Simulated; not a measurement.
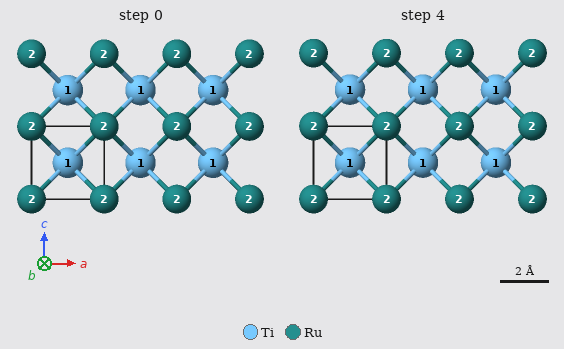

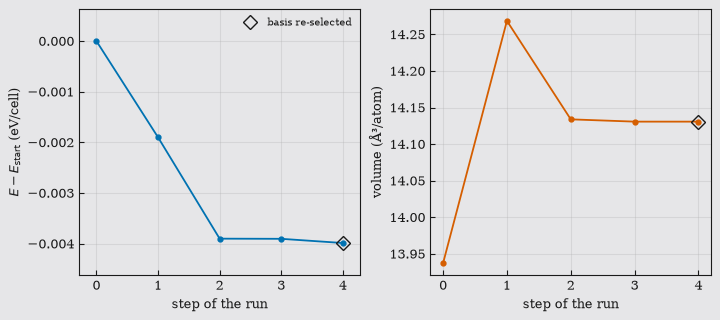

First and last geometry of a relaxation of solid TiRu (set up in Pm-3m), with the history of the run. The picture is a ball-and-stick view of the cell of the calculation, repeated 3 × 1 × 2 with one cell outlined, seen along the b axis.

Case: the second end member.

All numbers below come from DFT PBEsol, scalar-relativistic, plane waves, PAW. Settings: plane-wave cutoff 420 eV; k-point mesh 14 × 14 × 14; occupations gaussian; smearing width 0.1 eV; no spin polarisation; cell and atoms relaxed; force threshold 0.005 eV/Å; at most 80 steps.

> Read the history and describe the run.

It converged. The atoms keep their places relative to the cell (all moves are under 0.005 Å). The volume changes by +1.4 %, with a = b = c 3.032 → 3.046 Å (+0.5 %). Among the contacts that change: Ti1–Ti1 3.032 → 3.046 Å, Ti1–Ru2 2.626 → 2.638 Å. The space group stays Pm-3m (No. 221). After 3 accepted moves (4 points after the start) the energy has fallen by 4.0 meV per cell of the calculation. All forces vanish by symmetry, so only the cell relaxes. The pressure goes from 3.35 to 0.00 GPa. At 1 point the geometry stayed and the basis and grid were re-selected for the new cell (energy shift of 0.1 meV per cell of the calculation at most each time).

The PBEsol cell relaxation behind this (2 atoms in its input) took 8.9 s (wall time) on 2 threads of Arm Neoverse V2, with a peak memory of 0.37 GiB. The command was `dft run input.yaml --threads 2 --pin off --max-ram 5120MiB --backend cpu --events-out ev --progress --plain --runs-dir out`. The host was shared, and the program was a development build.
